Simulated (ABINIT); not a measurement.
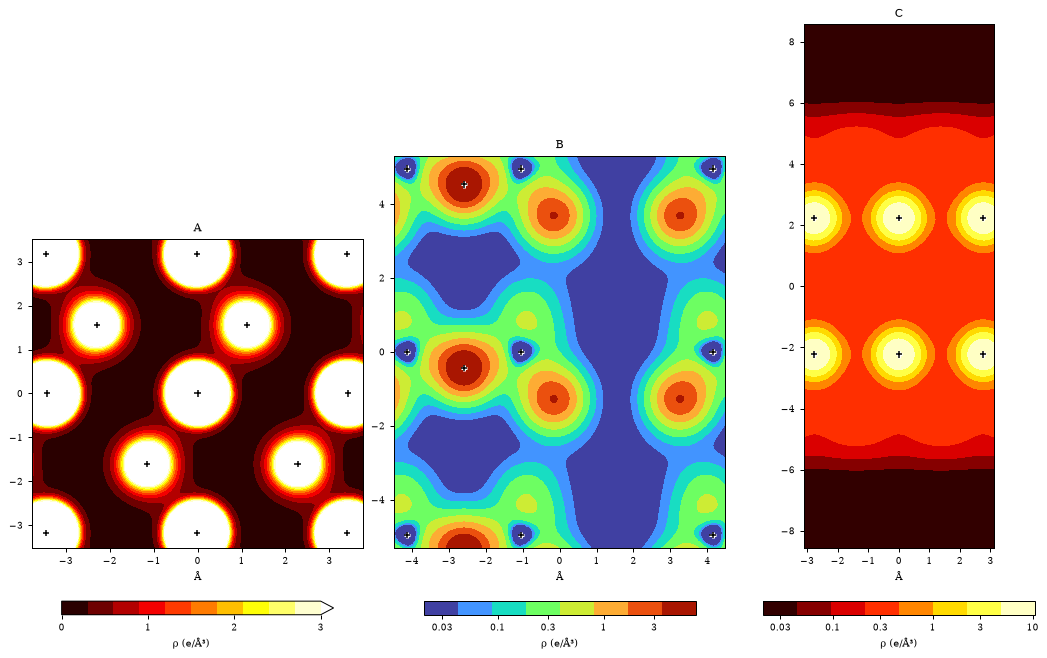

The valence pseudo-density of 3 systems, each on a plane through atoms (crosses mark nuclei in the plane).

Computed with Kohn-Sham DFT of a periodic cell, PBE, JTH PAW PBE v2.0 in ABINIT 10.8.3.

System 1: CuO, the (101̄) plane of the conventional cell. Space group Cc; not relaxed (largest force 0.8 eV/Å); computed pressure about 5 GPa in this cell.

```xyz
8
Lattice="4.6893 0.0000 0.0000 0.0000 3.4268 0.0000 -0.8606 0.0000 5.0594" Properties=species:S:1:pos:R:3 pbc="T T T"
Cu    0.7420    2.5811    2.5297
Cu    3.0867    0.8677    2.5297
Cu    1.1723    0.8457    0.0000
Cu    3.5170    2.5591    0.0000
O     1.6421    0.2841    3.8133
O     3.9868    1.9975    3.8133
O     2.0724    3.1427    1.2836
O     4.4171    1.4293    1.2836
```

System 2: SiO$_{2}$, the (010) plane of the conventional cell. Space group Ama2; a structure from a database of computed crystals, not necessarily the ambient phase; computed pressure about 3 GPa in this cell.

```
Si O
1.0
     8.27706    0.00000    0.00000
     0.00000   -8.80868    0.00000
     0.00000    0.00000   -4.96203
Si O
8 16
Direct
  0.06267 0.83578 0.50446
  0.06267 0.33578 0.00446
  0.56267 0.16422 0.50446
  0.56267 0.66422 0.00446
  0.43733 0.83578 0.50446
  0.43733 0.33578 0.00446
  0.93733 0.16422 0.50446
  0.93733 0.66422 0.00446
  0.95668 0.28330 0.74863
  0.95668 0.78330 0.24863
  0.50000 0.00000 0.60342
  0.50000 0.50000 0.10342
  0.04332 0.71670 0.74863
  0.04332 0.21670 0.24863
  0.75000 0.65619 0.91742
  0.75000 0.15619 0.41742
  0.45668 0.71670 0.74863
  0.45668 0.21670 0.24863
  0.25000 0.34381 0.91742
  0.25000 0.84381 0.41742
  0.54332 0.28330 0.74863
  0.54332 0.78330 0.24863
  0.00000 0.00000 0.60342
  0.00000 0.50000 0.10342
```

System 3: W (slab), the (010) plane of the calculation cell, a cut from vacuum to vacuum. 

Match each panel to its system.

Panel A is system 1, CuO: the plane holds Cu and O. Cu–O (1.93 Å): the density is about 0.66 e/Å³ at the midpoint. Panel B is system 2, SiO$_{2}$: the plane holds Si and O. Si–O (1.61 Å): ρ is about 1.3 e/Å³ halfway. Panel C is system 3, W: the plane holds W. W–W (2.77 Å): ρ at the midpoint is about 0.39 e/Å³.

Run times: 3 timed runs behind this took 1.7 to 3.4 min of wall time each, on 4 MPI ranks of Arm Neoverse V1 or Arm Neoverse V2. Launch command: `mpirun --bind-to none -np 4 abinit run.abi > log 2>&1`. The hosts were shared with other jobs, which can slow a run.
